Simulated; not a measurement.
**Run report: ZnIr₂O₄, band-structure calculation (part 2 of 2)**

The same run, continued: ZnIr₂O₄ (Fd-3m, 14 atoms in the cell); DFT PBE, scalar-relativistic, plane waves, PAW, no spin polarisation; cutoff 420 eV, 8×8×8 k-mesh, Gaussian smearing of 0.02 eV. The structure derives from a Materials Project entry.

Geometry of the input (Å; fractional positions):
```
0.0000  4.3648  4.3648
4.3648  0.0000  4.3648
4.3648  4.3648  0.0000
Zn 0.7500  0.7500  0.7500
Zn 0.5000  0.5000  0.5000
Ir 0.1250  0.1250  0.6250
Ir 0.1250  0.6250  0.1250
Ir 0.6250  0.1250  0.1250
Ir 0.1250  0.1250  0.1250
O  0.3633  0.3633  0.9100
O  0.3633  0.9100  0.3633
O  0.9100  0.3633  0.3633
O  0.3633  0.3633  0.3633
O  0.8867  0.8867  0.3400
O  0.8867  0.3400  0.8867
O  0.3400  0.8867  0.8867
O  0.8867  0.8867  0.8867
```

### Output, continued
```
  k-point 1: bands = ["-78.9543", "-78.9473", "-78.9471", "-78.9471", "-36.1067", "-35.9674", "-35.9647", "-35.9647", "-35.8693", "-35.8693", "-35.8468", "-35.8432", "-35.8432", "-35.8118", "-35.8118", "-35.8096", "-7.6207", "-6.7195", "-6.7010", "-6.7010", "-6.3906", "-6.2200", "-6.2170", "-6.2170", "3.8356", "4.9398", "4.9398", "4.9590", "5.5515", "5.5734", "5.5734", "5.6733", "5.6733", "5.8355", "5.8355", "5.8690", "5.9750", "5.9863", "5.9863", "6.5286", "6.5286", "6.6454", "6.6709", "6.6709", "7.4621", "7.4621", "7.9408", "8.1220", "8.1220", "8.2836", "8.3626", "8.3626", "8.7087", "8.7087", "8.8122", "9.3374", "9.6098", "9.6098", "10.5837", "10.5837", "11.2224", "11.8482", "11.8482", "11.8828", "12.7968", "12.7968", "12.8300", "12.8444", "12.8642", "12.8642", "13.6908", "15.3854", "15.5648", "15.5648", "15.8599", "15.8599", "16.0286", "16.0286", "16.0587", "16.5369", "18.5685", "18.6506", "18.6506", "19.2430", "19.4796", "19.4796", "20.2670", "22.1309", "22.2085", "22.2085", "23.1014", "23.1014", "23.4464", "24.6282", "24.9666", "24.9666", "27.2519", "27.2519", "28.0471", "28.0471", "28.1017", "28.4338", "28.4338", "28.5744", "28.6505"]
  k-point 2: bands = ["-78.9537", "-78.9479", "-78.9471", "-78.9471", "-36.0937", "-35.9709", "-35.9605", "-35.9605", "-35.8668", "-35.8668", "-35.8568", "-35.8443", "-35.8443", "-35.8175", "-35.8175", "-35.8096", "-7.5155", "-6.7311", "-6.6609", "-6.6609", "-6.4863", "-6.2604", "-6.2604", "-6.2443", "4.0618", "5.0588", "5.0588", "5.1146", "5.4618", "5.5254", "5.5254", "5.6465", "5.6465", "5.9071", "5.9071", "5.9429", "6.0897", "6.0897", "6.1259", "6.4782", "6.4782", "6.5982", "6.7265", "6.7265", "7.2383", "7.2383", "7.5713", "7.9213", "7.9213", "8.1220", "8.4308", "8.4308", "8.6519", "8.6935", "8.6935", "8.8977", "9.5035", "9.5035", "10.8713", "10.8713", "11.4919", "11.9632", "11.9632", "11.9795", "12.6862", "12.6862", "12.7557", "12.8295", "12.8561", "12.8561", "14.3109", "15.1409", "15.4843", "15.4843", "15.6820", "15.6820", "15.9434", "15.9434", "15.9851", "16.7927", "18.5354", "18.7174", "18.7174", "19.4276", "20.0813", "20.0813", "20.6043", "22.0811", "22.2227", "22.2227", "23.3382", "23.3382", "23.3908", "24.0838", "24.5633", "24.5633", "26.8390", "26.8390", "27.5440", "27.5440", "28.0395", "28.3202", "28.5119", "28.5119", "28.8637"]
  k-point 28: bands = ["-78.9508", "-78.9508", "-78.9471", "-78.9471", "-36.0276", "-36.0276", "-35.9423", "-35.9423", "-35.8716", "-35.8716", "-35.8538", "-35.8538", "-35.8357", "-35.8357", "-35.8245", "-35.8245", "-7.0064", "-7.0064", "-6.6019", "-6.6019", "-6.4664", "-6.4664", "-6.3727", "-6.3727", "4.9148", "4.9148", "5.2468", "5.2468", "5.6057", "5.6057", "5.6373", "5.6373", "5.7777", "5.7777", "5.8689", "5.8689", "6.1347", "6.1347", "6.4731", "6.4731", "6.5831", "6.5831", "7.1537", "7.1537", "7.2098", "7.2098", "7.3429", "7.3429", "7.4091", "7.4091", "8.0551", "8.0551", "8.4131", "8.4131", "8.6839", "8.6839", "8.7532", "8.7532", "11.7286", "11.7286", "11.8347", "11.8347", "12.3801", "12.3801", "12.3983", "12.3983", "12.9099", "12.9099", "12.9646", "12.9646", "14.2327", "14.2327", "15.0195", "15.0195", "15.5760", "15.5760", "15.7574", "15.7574", "17.3000", "17.3000", "18.2966", "18.2966", "20.3352", "20.3352", "20.5605", "20.5605", "21.9933", "21.9933", "22.6187", "22.6187", "23.3174", "23.3174", "23.5800", "23.5800", "24.7521", "24.7521", "25.6392", "25.6392", "26.5472", "26.5472", "27.1033", "27.1033", "27.8747", "27.8747", "28.7644"]
--- Löwdin populations: 14 sites ---
  site symbol       q [e]
     0     Zn     10.6073
     1     Zn     10.6073
     2     Ir     15.9384
     3     Ir     15.9384
     4     Ir     15.9384
     5     Ir     15.9384
     6      O      6.7925
     7      O      6.7925
     8      O      6.7925
     9      O      6.7925
    10      O      6.7925
    11      O      6.7925
    12      O      6.7925
    13      O      6.7925
  spilling = 0.004937 (of n_electrons = 140.000000)
```

### File populations.tsv
```
# site	symbol	l	j	q
# orbitals = lowdin
# n_electrons = 140.000000
# spilling = 0.004937
0	Zn	0_4S	-	0.629581
0	Zn	2_3D	-	9.977732
1	Zn	0_4S	-	0.629581
1	Zn	2_3D	-	9.977732
2	Ir	0_5S	-	1.992882
2	Ir	0_6S	-	0.519579
2	Ir	1_5P	-	5.996254
2	Ir	2_5D	-	7.429727
3	Ir	0_5S	-	1.992882
3	Ir	0_6S	-	0.519579
3	Ir	1_5P	-	5.996254
3	Ir	2_5D	-	7.429727
4	Ir	0_5S	-	1.992882
4	Ir	0_6S	-	0.519579
4	Ir	1_5P	-	5.996254
4	Ir	2_5D	-	7.429727
5	Ir	0_5S	-	1.992882
5	Ir	0_6S	-	0.519579
5	Ir	1_5P	-	5.996254
5	Ir	2_5D	-	7.429727
6	O	0_2S	-	1.811922
6	O	1_2P	-	4.980628
7	O	0_2S	-	1.811922
7	O	1_2P	-	4.980628
8	O	0_2S	-	1.811922
8	O	1_2P	-	4.980628
9	O	0_2S	-	1.811922
9	O	1_2P	-	4.980628
10	O	0_2S	-	1.811922
10	O	1_2P	-	4.980628
11	O	0_2S	-	1.811922
11	O	1_2P	-	4.980628
12	O	0_2S	-	1.811922
12	O	1_2P	-	4.980628
13	O	0_2S	-	1.811922
13	O	1_2P	-	4.980628
```

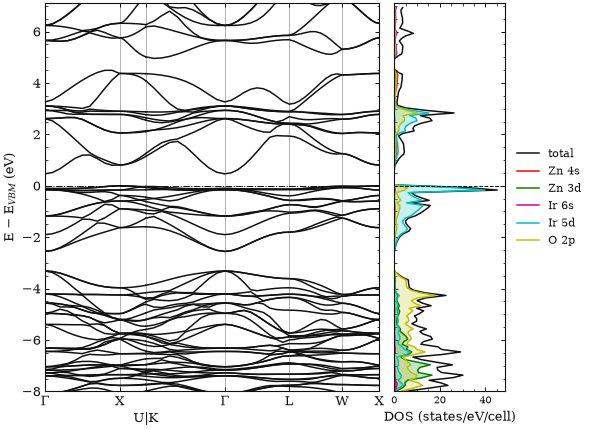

**Figure 1.** Band structure along Γ–X–U|K–Γ–L–W–X and density of states (projected on Löwdin-orthogonalised atomic shells), with energies from the valence-band top. There is a gap of 0.47 eV on this path, indirect, from X to Γ.

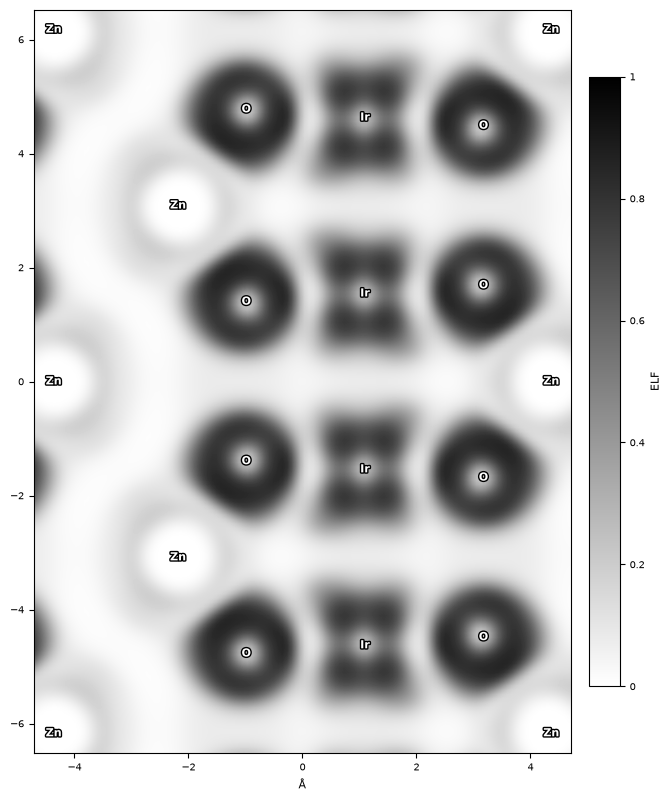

**Figure 2.** ELF on the (011) plane of the conventional cell. Atoms in the plane: Zn, Ir and O. Zn–O (2.07 Å): the ELF is about 0.25 at the midpoint. Ir–O (2.09 Å): the ELF is about 0.15 at the midpoint. The strong features right at Ir lie inside the PAW spheres (semicore, d or f shells) and say nothing about bonding. The fields are those of the smooth PAW valence density.

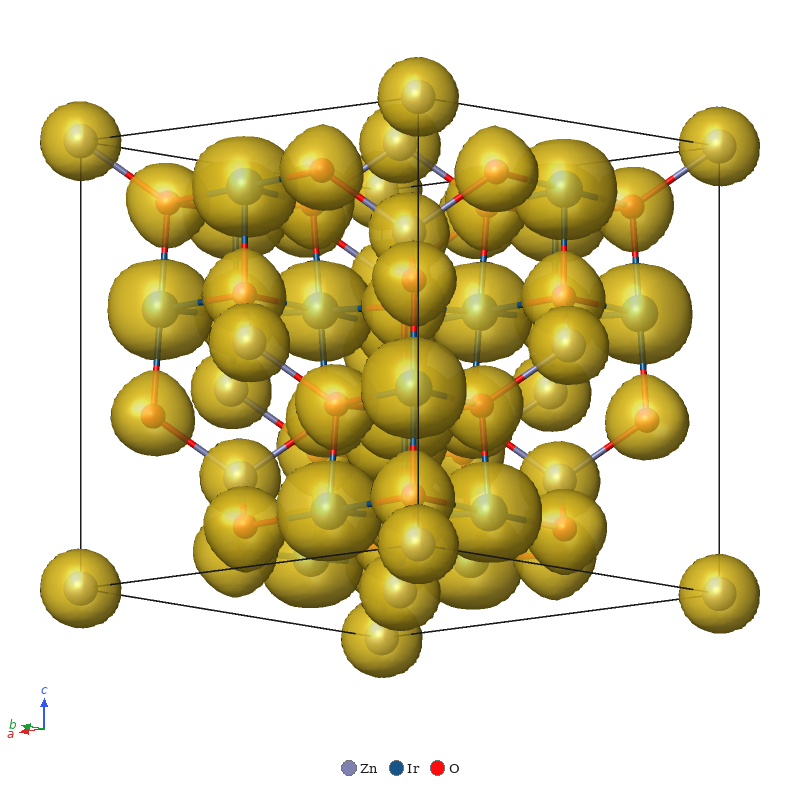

**Figure 3.** Isosurface of the valence pseudo-density at 0.8 e/Å³ (yellow), seen at an oblique angle. Sticks mark near contacts. The outline is the cell set on symmetry axes. At this value the density breaks into separate islands; it holds about 75 % of the electrons treated as valence (semicore included). It is pinched off along the Zn–O (2.07 Å) and Ir–O (2.09 Å) contacts. On the grid the lowest density along these lines, outside the cores, is 0.48 e/Å³ (Zn–O, 2.07 Å) and 0.69 e/Å³ (Ir–O, 2.09 Å).

### Results in brief

| quantity | value |
| --- | --- |
| outcome | converged |
| space group (tolerance 0.01 Å) | Fd-3m (227) |
| electrons treated | 140 |
| free energy | −58907.9432 eV |
| Fermi energy | 13.216 eV |
| gap on the k-point mesh | 0.46 eV |
| gap on the band path | 0.46 eV |
| pressure | −0.02 GPa |
| largest force (length of the vector) | 0.006 eV/Å |
| hardware | 4 threads of Arm Neoverse V2, 24 GiB of memory available, shared host |
| wall time | 35 s (CPU time 2.3 min) |
| peak memory | 1.2 GiB |

### Notes

Spin–orbit coupling is left out, which matters for Ir.
